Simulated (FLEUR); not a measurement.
**A series of single points on Ir**

System: Ir (Fm-3m, 1 atom in the cell).
Method: Kohn-Sham DFT of a periodic cell, LDA, all-electron, no spin polarisation (FLEUR MaX-R8.1 (later development tree)).

The 5 runs differ only in the geometry, by an even scaling of the cell at fixed fractional positions. The structure derives from an entry of the Crystallography Open Database.

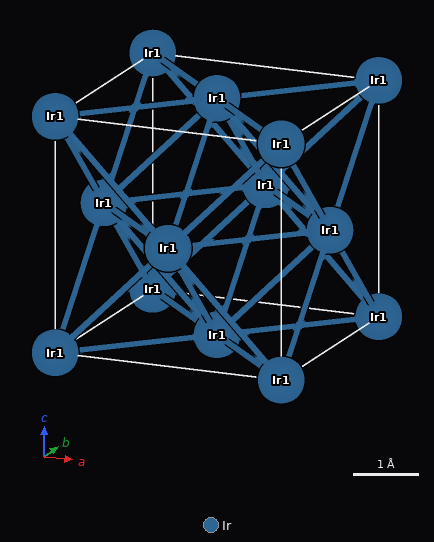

Figure 1. The structure of run 3 (ball-and-stick view of the cell 4 times as large as that of the calculation, set on its symmetry axes, seen at an oblique angle; atoms are numbered from 1 in the order of the input).

### Input of run 3
```
<?xml version="1.0" encoding="UTF-8" standalone="no"?>
<fleurInput fleurInputVersion="0.39">
   <comment>
      Ir                                                                                                  
   </comment>
   <calculationSetup>
      <cutoffs Kmax="4.22" Gmax="13.1" GmaxXC="13.1" numbands="0"/>
      <scfLoop itmax="60" minDistance="0.00001" maxIterBroyd="15" imix="Anderson" alpha="0.05" precondParam="0.0" spinf="2.0" sdNocoIR="T"/>
      <coreElectrons ctail="T" frcor="F" kcrel="0" coretail_lmax="0"/>
      <xcFunctional name="vwn" relativisticCorrections="F"/>
      <magnetism jspins="1"/>
      <soc l_soc="F" theta="0.0" phi="0.0" spav="F"/>
      <expertModes spex="0" secvar="F"/>
      <geometryOptimization l_f="F" forcealpha="1.0" forcemix="BFGS" epsdisp="0.00001" epsforce="0.00001"/>
      <ldaU l_linMix="F" mixParam="0.05" spinf="1.0"/>
   </calculationSetup>
   <cell>
      <bzIntegration valenceElectrons="31.0" mode="hist" fermiSmearingEnergy="0.00183747">
         <kPointListSelection listName="default-1"/>
         <!-- k-points included here -->
         <xi:include xmlns:xi="http://www.w3.org/2001/XInclude" href="kpts.xml"> </xi:include>
      </bzIntegration>
      <!-- symmetry operations included here -->
      <xi:include xmlns:xi="http://www.w3.org/2001/XInclude" href="sym.xml"> </xi:include>
      <bulkLattice scale="1.0000000000">
         <bravaisMatrix>
            <row-1>    0.0000000000000000     3.6199593642837598     3.6199593642837598</row-1>
            <row-2>    3.6199593642837598     0.0000000000000000     3.6199593642837598</row-2>
            <row-3>    3.6199593642837598     3.6199593642837598     0.0000000000000000</row-3>
         </bravaisMatrix>
      </bulkLattice>
   </cell>
   <atomSpecies>
      <species name="Iridium (Ir)" element="Ir" atomicNumber="77">
         <mtSphere radius="2.32" gridPoints="783" logIncrement="0.017"/>
         <atomicCutoffs lmax="9" lnonsphr="9"/>
         <electronConfig flipSpins="F">
            <coreConfig>(1s1/2) (2s1/2) (2p1/2) (2p3/2) (3s1/2) (3p1/2) (3p3/2) (4s1/2) (3d3/2) (3d5/2) (4p1/2) (4p3/2) (4d3/2) (4d5/2)</coreConfig>
            <valenceConfig>(4f5/2) (4f7/2) (5s1/2) (5p1/2) (5p3/2) (6s1/2) (5d3/2) (5d5/2)</valenceConfig>
            <stateOccupation state="(5d3/2)" spinUp="1.400000" spinDown="1.400000"/>
            <stateOccupation state="(5d5/2)" spinUp="2.100000" spinDown="2.100000"/>
         </electronConfig>
         <energyParameters s="6" p="6" d="5" f="5"/>
         <lo type="SCLO" l="0" n="5" eDeriv="0"/>
         <lo type="SCLO" l="0" n="5" eDeriv="1"/>
         <lo type="SCLO" l="1" n="5" eDeriv="0"/>
         <lo type="SCLO" l="1" n="5" eDeriv="1"/>
         <lo type="SCLO" l="3" n="4" eDeriv="0"/>
         <lo type="SCLO" l="3" n="4" eDeriv="1"/>
         <lo type="SCLO" l="2" n="5" eDeriv="2"/>
      </species>
   </atomSpecies>
   <atomGroups>
      <atomGroup species="Iridium (Ir)">
         <relPos label="                   1">.0000000000 .0000000000 .0000000000</relPos>
         <force calculate="T" relaxXYZ="TTT"/>
      </atomGroup>
   </atomGroups>
   <output dos="F" band="F" slice="F">
      <checks vchk="F" cdinf="F"/>
      <bandDOS minEnergy="-.5*Htr" maxEnergy="0.5*Htr" sigma="0.015" storeEVData="T"/>
      <vacuumDOS vacdos="F" integ="F" star="F" nstars="0" locx1="0.0" locy1="0.0" locx2="0.0" locy2="0.0" nstm="0" tworkf="0.0"/>
      <unfoldingBand unfoldBand="F" supercellX="1" supercellY="1" supercellZ="1"/>
      <plotting iplot="0" polar="F">
         <plot TwoD="T" vec1="  1.0  0.0  0.0" vec2="  0.0  1.0  0.0" vec3="  0.0  0.0  1.0" zero="  0.0  0.0  0.0" file="plot"/>
      </plotting>
      <chargeDensitySlicing numkpt="0" minEigenval="0.0" maxEigenval="0.0" nnne="0" pallst="F"/>
      <specialOutput eonly="F"/>
      <moessbauerParams electricFieldGradient="T" isomerShift="T" coreHyperfine="T" valenceHyperfine="T"/>
      <magneticCircularDichroism mcd="F" energyLo="-10.0" energyUp="0.0"/>
   </output>
  <!-- We include the file relax.xml here to enable relaxations (see documentation) -->
  <xi:include xmlns:xi="http://www.w3.org/2001/XInclude" href="relax.xml"> <xi:fallback/> </xi:include>
</fleurInput>
```

Command:
```bash
inpgen -f crystal.txt -profile fastHighL; fleur_MPI
```

Lattice vectors (Å) and fractional positions of run 3:
```
   0.000000    1.915600    1.915600
   1.915600    0.000000    1.915600
   1.915600    1.915600    0.000000
Ir  0.000000  0.000000  0.000000
```

Run 4 has the same physical settings and fractional positions; its lattice vectors (Å) are:
```
   0.000000    1.940808    1.940808
   1.940808    0.000000    1.940808
   1.940808    1.940808    0.000000
```

### Results, with one run withheld

| run | volume per atom (Å³) | free energy per atom, from the lowest run given (meV) |
| --- | --- | --- |
| 1 | 13.215 | 31.86 |
| 2 | 13.496 | 5.18 |
| 3 | 14.059 | 0.00 |
| 4 | 14.621 | ? |
| 5 | 14.902 | 87.45 |

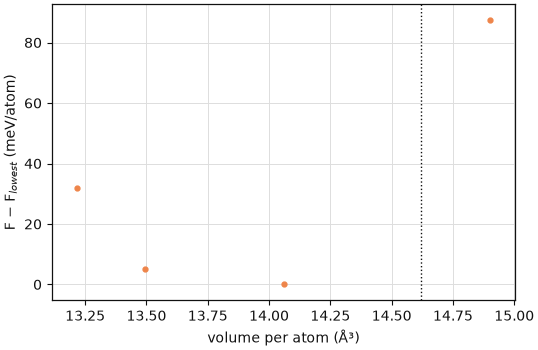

Figure 2. Free energy per atom of the runs given; the dotted line marks run 4.

What should run 4 give?

A quadratic polynomial in V^(−2/3) (the Birch–Murnaghan form), fitted to the 4 runs given, misses them by at most 0.27 meV per atom. With x = V^(−2/3) − 0.17303 Å⁻², it reads F = −4.4992 − 1435.3 x + 1.2936e+06 x² (meV per atom). At run 4 it gives 47.12 meV per atom, and the run itself gives 47.63. The fit has its minimum at 13.827 Å³ per atom, where V d²F/dV² gives 401 GPa: the bulk modulus at this level, since symmetry fixes the shape and the positions. So low a polynomial doesn't follow these energies more closely.

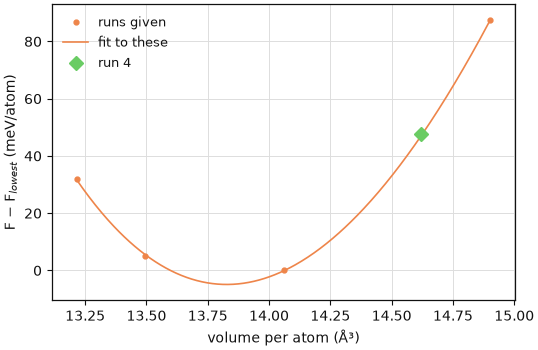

Figure 3. The fit and the withheld run.

### Output (run 4)
```
Welcome to FLEUR        (www.flapw.de)
      MaX-Release 8.1          (www.max-centre.eu)

 ========== k-point set info ==========
 Selected k-point list: default-1
 k-point list type: mesh
 12 x 12 x 12
 Number of k points: 72

 ------------Calculation Setup---------------------------
 Number of MPI-tasks      :            1
 Number of PE/node        :            1
 Number of OMP-threads    :            1
 Most efficient MPI parallelization for:
           1           2           3           4           6           8           9          12          18          24          36          72
 Additional eigenvalue parallelization possible
 Number of basis functions:          186
 Approximate size of matrices (H+S) per k-point:         0.001 GB
 --------------------------------------------------------

 Iteration:     1   Distance:      15.76421881 me/bohr^3

 Iteration:     2   Distance:      14.47998776 me/bohr^3

 Iteration:     3   Distance:       6.31308318 me/bohr^3

 Iteration:     4   Distance:       1.37305390 me/bohr^3

 Iteration:     5   Distance:       1.07397095 me/bohr^3

 Iteration:     6   Distance:       0.10827961 me/bohr^3

 Iteration:     7   Distance:       0.11935133 me/bohr^3

 Iteration:     8   Distance:       0.00932133 me/bohr^3

 Iteration:     9   Distance:       0.00136036 me/bohr^3

 Iteration:    10   Distance:       0.00080452 me/bohr^3

 Iteration:    11   Distance:       0.00002229 me/bohr^3

 Iteration:    12   Distance:       0.00002320 me/bohr^3

 Iteration:    13   Distance:       0.00000098 me/bohr^3

 ********************************************************************
 Run finished successfully
 Stop message:
   all done
 ********************************************************************
```

Notes: Spin–orbit coupling is left out, which matters for Ir.

Time and hardware: 5 timed runs behind this (LDA equation of state) took 11 to 13 s of wall time each (median 12 s), on one thread of Arm Neoverse V1. The hosts were shared, so the times are rough.
